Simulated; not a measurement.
System: zincblende CdTe, space group F-43m (No. 216), 2 atoms in the primitive cell; cubic a = 6.410 Å. Run without spin-orbit coupling: PBE, all-electron LAPW, 9×9×9 k mesh, Fermi-Dirac smearing of 0.08 eV. Run with it: PBE, all-electron LAPW, 9×9×9 k mesh, Fermi-Dirac smearing of 0.08 eV. Neither carries moments.

Without spin-orbit coupling the direct gap is 0.87 eV at Γ.

What does spin-orbit coupling change near the gap?

The threefold valence top at Γ (six states with spin) splits into a fourfold level on top and a twofold one 0.86 eV below it, the split-off level. The vertical gap goes from 0.87 to 0.60 eV at Γ. A third of the splitting is 0.29 eV, which accounts for the change at Γ: the fourfold level rises by about that much.

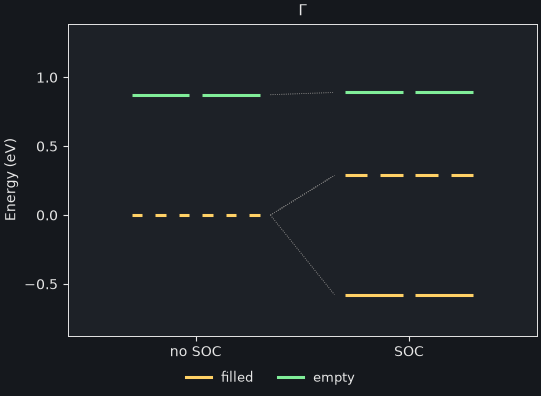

Levels at Γ, each bar one state with spin counted. Zero is the valence top without spin-orbit coupling, and the two sets are aligned on the mean of the six top valence states at Γ.

LDA, GGA and most meta-GGA functionals understate gaps.

Time and hardware: of two timed runs behind this (inputs of 2 atoms), the shorter took 28 s of wall time and the longer 46 s, on one thread of AMD EPYC 9R45 (Zen 5) or Arm Neoverse V2. The hosts were shared with other jobs. The program was a development build.
